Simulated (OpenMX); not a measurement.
**A series of single points on HgS**

System: HgS (2 atoms in the cell).
Method: Kohn-Sham DFT of a periodic cell, PBE, OpenMX 2013 PBE set, no spin polarisation (OpenMX 3.8.5).

The 7 runs differ only in the geometry, by an even scaling of the cell at fixed fractional positions. The structure derives from a Materials Project entry.

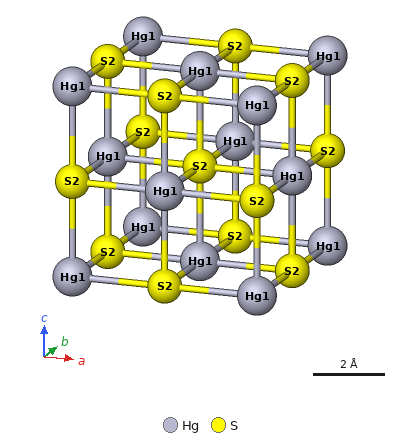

Figure 1. The structure of run 4 (ball-and-stick view of the cell 4 times as large as that of the calculation, set on its symmetry axes, seen slightly off an axis; atoms are numbered from 1 in the order of the input).

## Input of run 4
```
System.CurrrentDirectory             ./
System.Name                          HgS
DATA.PATH                            ./DFT_DATA13
level.of.stdout                      1
level.of.fileout                     1
Species.Number                       2
<Definition.of.Atomic.Species
  Hg  Hg8.0-s3p2d2f1         Hg_PBE13
  S   S7.0-s2p2d1f1          S_PBE13
Definition.of.Atomic.Species>

Atoms.Number                         2
Atoms.SpeciesAndCoordinates.Unit     FRAC
<Atoms.SpeciesAndCoordinates
    1  Hg    0.0000000000    0.0000000000    0.0000000000   9.000  9.000
    2  S     0.5000000000    0.5000000000    0.5000000000   3.000  3.000
Atoms.SpeciesAndCoordinates>

Atoms.UnitVectors.Unit               Ang
<Atoms.UnitVectors
     0.0000000000    2.7907650000    2.7907650000
     2.7907650000    0.0000000000    2.7907650000
     2.7907650000    2.7907650000    0.0000000000
Atoms.UnitVectors>

scf.XcType                           GGA-PBE
scf.SpinPolarization                 off
scf.ElectronicTemperature            580.226
scf.energycutoff                     500.0
scf.maxIter                          100
scf.EigenvalueSolver                 band
scf.Kgrid                            9 9 9
scf.Mixing.Type                      rmm-diisk
scf.Init.Mixing.Weight               0.05
scf.Min.Mixing.Weight                0.001
scf.Max.Mixing.Weight                0.3
scf.Mixing.History                   25
scf.Mixing.StartPulay                8
scf.criterion                        1.0e-8
scf.stress.tensor                    on
MD.Type                              nomd
```

Command:
```bash
openmx HgS.dat -nt 1 > HgS.std
```

Lattice vectors (Å) and fractional positions of run 4:
```
   0.000000    2.790765    2.790765
   2.790765    0.000000    2.790765
   2.790765    2.790765    0.000000
Hg  0.000000  0.000000  0.000000
S   0.500000  0.500000  0.500000
```

Run 3 has the same physical settings and fractional positions; its lattice vectors (Å) are:
```
   0.000000    2.772034    2.772034
   2.772034    0.000000    2.772034
   2.772034    2.772034    0.000000
```

## Results, with one run withheld

| run | volume per atom (Å³) | free energy per atom, from the lowest run given (meV) |
| --- | --- | --- |
| 1 | 20.431 | 24.62 |
| 2 | 20.866 | 12.00 |
| 3 | 21.301 | ? |
| 4 | 21.736 | 0.18 |
| 5 | 22.170 | 0.00 |
| 6 | 22.605 | 3.07 |
| 7 | 23.040 | 9.04 |

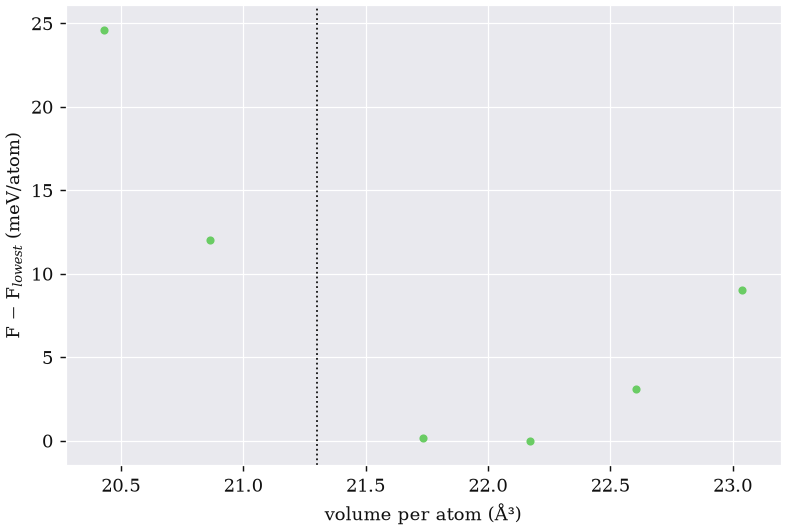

Figure 2. Free energy per atom of the runs given; the dotted line marks run 3.

What should run 3 give?

A cubic polynomial in V^(−2/3) (the Birch–Murnaghan form), fitted to the 6 runs given, misses them by under 0.01 meV per atom. With x = V^(−2/3) − 0.12824 Å⁻², it reads F = 0.020365 + 943.15 x + 6.1197e+05 x² + 2.2955e+06 x³ (meV per atom). At run 3 it gives 4.03 meV per atom, and the run itself gives 3.97. The fit has its minimum at 21.974 Å³ per atom, where V d²F/dV² gives 63.9 GPa: the bulk modulus at this level, since symmetry fixes the shape and the positions.

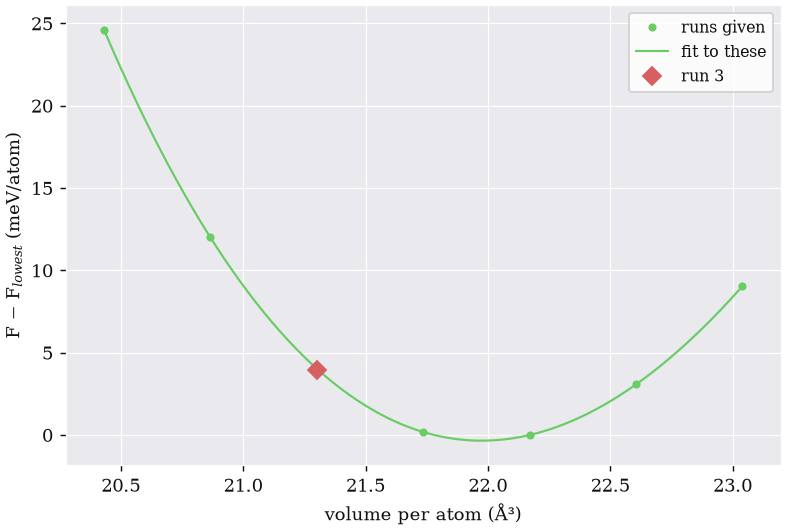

Figure 3. The fit and the withheld run.

## Some lines of the output (run 3)
```
[...]
  Cell_Volume =    287.489760962392 (Bohr^3)
        Total energy (Hartree) at MD = 1
   kloop=0
   kloop=1
   kloop=364
```

Notes: Spin–orbit coupling is left out, which matters for Hg. With a small basis of atomic orbitals these values can differ much from converged plane-wave results.

Run times: 7 timed runs behind this (PBE single point; inputs of 2 atoms) needed 2 to 2.2 min of wall time each (median 2 min), on one thread of Arm Neoverse V2. The hosts were shared, so the times are rough.
